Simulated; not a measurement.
# Calculations on CaBr2 and related structures

Part 1: Relaxation

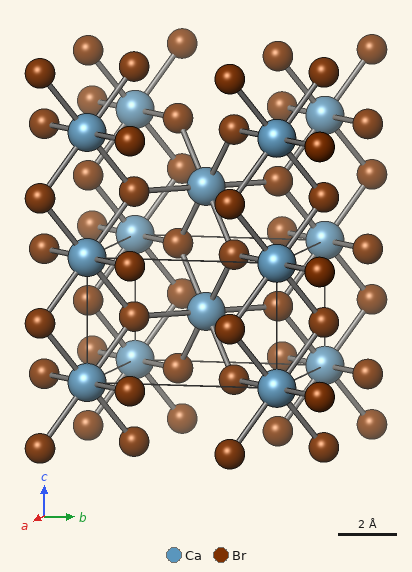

Starting structure of crystalline CaBr$_{2}$ (set up in P4_2/mnm). The picture is a ball-and-stick view of the cell of the calculation, repeated 1 × 1 × 2 with one cell outlined, seen slightly off an axis.

Theory: DFT PBEsol, scalar-relativistic, plane waves, PAW.

Input file:
```yaml
crystal:
  lattice:
    - [6.80812474, 0.0, 0.0]
    - [0.0, 6.80812474, 0.0]
    - [0.0, 0.0, 4.37986693]
  atoms:
    - { symbol: Ca, position: [0.0, 0.0, 0.0] }
    - { symbol: Ca, position: [0.5, 0.5, 0.5] }
    - { symbol: Br, position: [0.80228098, 0.19771902, 0.5] }
    - { symbol: Br, position: [0.69771902, 0.69771902, 0.0] }
    - { symbol: Br, position: [0.30228098, 0.30228098, 0.0] }
    - { symbol: Br, position: [0.19771902, 0.80228098, 0.5] }
basis:
  ecutwfc: 420
kpoints:
  mp_grid: { grid: [4, 4, 6] }
hamiltonian:
  xc: pbesol
scf:
  occupations: { method: gaussian, width: 0.02 }
output:
  forces: true
  stress: true
  eigenvalues: true
  write_density: true
  write_potential: true
  elf: true
  volumetric_format: npy
relax:
  adjacent_minimum: "off"
  f_tol: 0.005
  max_steps: 80
  cell: { stress_tol: 0.05 }
```

Command:
```bash
dft run input.yaml --threads 4 --pin off --max-ram 9216MiB --backend cpu --events-out ev --progress --plain --runs-dir out
```

What does the optimiser find from here?

Over 2 accepted moves (3 points after the start) the energy falls by 3.6 meV per atom. Largest force component: 0.037 eV/Å at the start, 0.0028 eV/Å at the end. The pressure goes from −0.96 to 0.01 GPa. At 1 point the geometry stayed and the basis and grid were re-selected for the new cell (energy shift of 0.1 meV per atom at most each time). The atoms keep their places relative to the cell (all moves are under 0.005 Å). The volume changes by −3.4 %, with a = b 6.808 → 6.734 Å (−1.1 %), c 4.380 → 4.324 Å (−1.3 %). Near-neighbour distances that change, for instance: Ca1–Br3 2.902 → 2.867 Å, Ca1–Br4 2.910 → 2.879 Å. The space group stays P4_2/mnm (No. 136).

Step by step:

```json
{"step": "0", "E − E(0), meV/atom": "0.00", "largest force component, eV/Å": "0.0365", "pressure, GPa": "-0.96", "volume, Å³/atom": "33.835", "note": ""}
{"step": "1", "E − E(0), meV/atom": "-3.59", "largest force component, eV/Å": "0.0108", "pressure, GPa": "-0.08", "volume, Å³/atom": "32.796", "note": ""}
{"step": "2", "E − E(0), meV/atom": "-3.65", "largest force component, eV/Å": "0.0028", "pressure, GPa": "0.01", "volume, Å³/atom": "32.683", "note": ""}
{"step": "3", "E − E(0), meV/atom": "-3.57", "largest force component, eV/Å": "0.0028", "pressure, GPa": "0.01", "volume, Å³/atom": "32.683", "note": "same geometry, new basis"}
```

The end point in the same view:

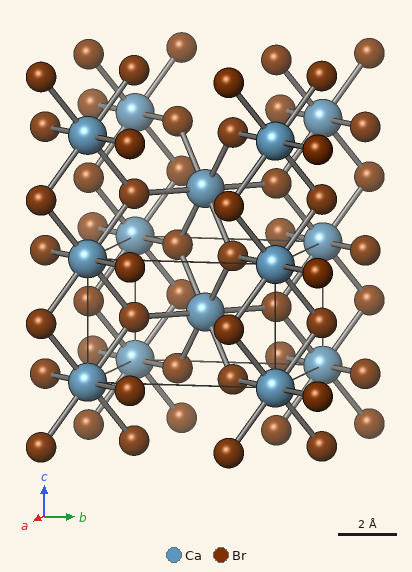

Part 2: Relaxation

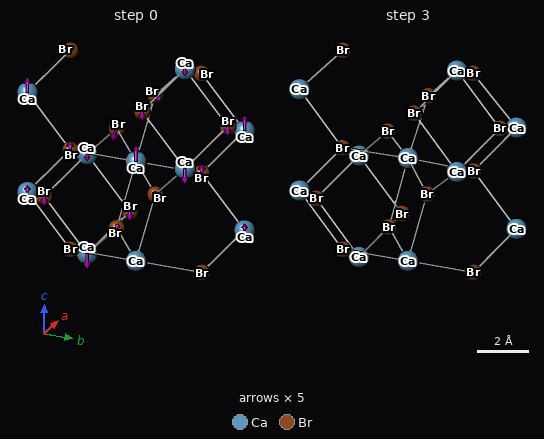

The structure of a defect cell of composition Ca7Br16 (cell charge −2) before (left) and after (right) a relaxation, at one scale. The purple arrows give the displacements, 5 times their true length.

A ball-and-stick model of the atoms within 5.8 Å of the atom that moves most (axes of the conventional cell (2 times the calculation's cell)), seen from a free direction. Lengths and directions refer to the drawn axes.

Case: Ca vacancy, atoms relaxed.

Computed with an electronic-structure code, DFT PBEsol, scalar-relativistic, plane waves, PAW. Set-up: plane-wave cutoff 420 eV; k-point mesh 2 × 2 × 2; occupations gaussian; smearing width 0.05 eV; no spin polarisation; atoms relaxed in a fixed cell; force threshold 0.02 eV/Å; at most 50 steps.

Describe what moved and what it gained.

Answer. The energy falls by 0.315 eV per cell of the calculation in 3 geometry steps. The largest force component goes from 0.75 to 0.017 eV/Å. The largest moves, 0.14 Å, are those of Ca atoms. Largest moves by element: Ca 0.14 Å, Br 0.13 Å. The cell doesn't change. Among the contacts that change: Br–Ca 2.879 → 2.781 Å, Br–Ca 2.867 → 2.770 Å, Br–Ca 2.867 → 2.934 Å, Br–Ca 2.879 → 2.921 Å. Among the angles between lasting bonds that change: Br–Ca–Br 82.1° → 91.3°, Br–Ca–Br 180.0° → 173.3°, Ca–Br–Ca 131.0° → 136.1°.

Limits of the set-up: the cell is charged, on a uniform background, and energies carry no finite-size correction.

Part 3: Vacancy jump

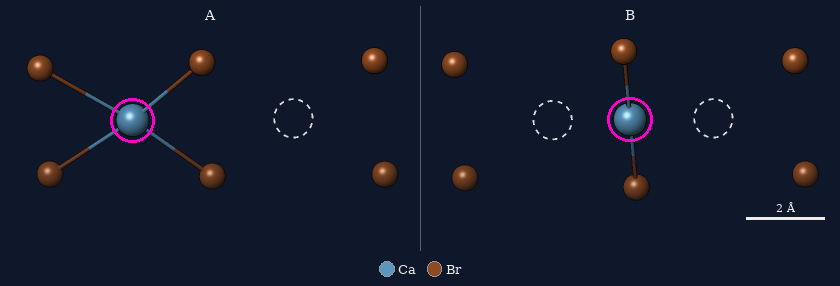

A vacancy jump of calcium in CaBr$_{2}$ (P4_2/mnm phase), in a cell of charge −2 (on a uniform background) with 23 atoms, whose images lie 9.5 Å apart. One frame is the relaxed vacancy; in the other the neighbouring Ca atom (ringed) was set half-way along its jump of 4.32 Å and all atoms were relaxed in the symmetry of that start. Dashed circles mark empty sites. A ball-and-stick model of the slice 3.8 Å thick through the jump, out to 5.4 Å from its middle, seen across the jump.

The calculation used DFT PBEsol, scalar-relativistic, plane waves, PAW. (plane-wave cutoff 420 eV; k-point mesh 2 × 2 × 2; occupations gaussian; smearing width 0.05 eV; no spin polarisation; atoms relaxed in a fixed cell; force threshold 0.02 eV/Å).

> Which frame is the half-way one, and how far apart are the two in energy?

Frame B is the half-way start after relaxation. It lies 2.89 eV above the relaxed vacancy. The atom stays half-way, on the straight line. The symmetry of the start was kept and can hold it there, so for a path with one hump at the middle this is the barrier or an upper bound to it. There it has 2 Br as nearest neighbours, the closest at 2.37 Å. The gap on the mesh is 4.26 eV with the relaxed vacancy and 3.88 eV half-way.

Limits of the set-up: the cell is charged, on a uniform background, and energies carry no finite-size correction.

Wall times, where recorded: PBEsol cell relaxation (6 atoms), 8.9 s; PBEsol relaxation (2 runs, 23 atoms), 27 to 45 s each. They ran on 4 threads of Arm Neoverse V2. This isn't a like-for-like benchmark. The hosts were shared, and the program was a development build.
